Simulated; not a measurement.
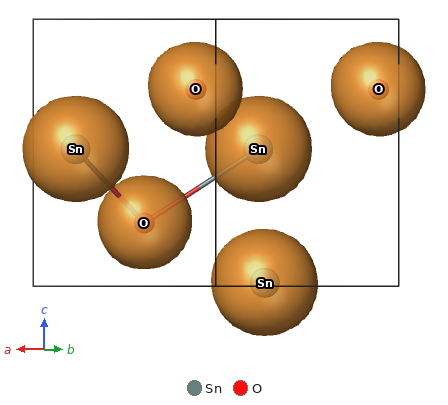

Figure 1: SnO. Isosurface of the valence charge density (pseudo) at 1 e/Å³ (orange), seen along [110]. Sticks mark near contacts.

Space group Pmn2₁; a cell that goes back to a database of computed crystals (as listed there, or changed since), not necessarily the ambient phase; not relaxed (largest force 0.6 eV/Å); computed pressure about −3 GPa in this cell.

Level of theory: DFT r2SCAN, scalar-relativistic, plane waves, PAW.

Core electrons are frozen (PAW), and the valence fields are smoothed inside the atomic spheres.

Q: How is the density connected at this value?

A: At this value the density breaks into separate islands; it holds about 65 % of the electrons treated as valence (semicore included). It bridges none of the near contacts. It is pinched off along the sampled Sn–O (2.15 Å) contacts. On the grid the lowest density along these lines, outside the cores, is 0.54 e/Å³ (Sn–O, 2.15 Å).

Q: Metal or insulator at this level of theory?

A: It is gapped, with a Kohn–Sham gap of 1.7 eV on the k-point mesh (the band edges may lie off the mesh, which would make the gap smaller).

A run of the r2SCAN single point behind this (4 atoms in its input) took 36 s on 2 threads of Intel Xeon at 2.5 GHz (Skylake/Cascade Lake), with a peak memory of 0.56 GiB. The command was `dft run input.yaml --threads 2 --pin off --max-ram 5120MiB --backend cpu --events-out ev --progress --plain --runs-dir out`. The host was shared, and the program was a development build.
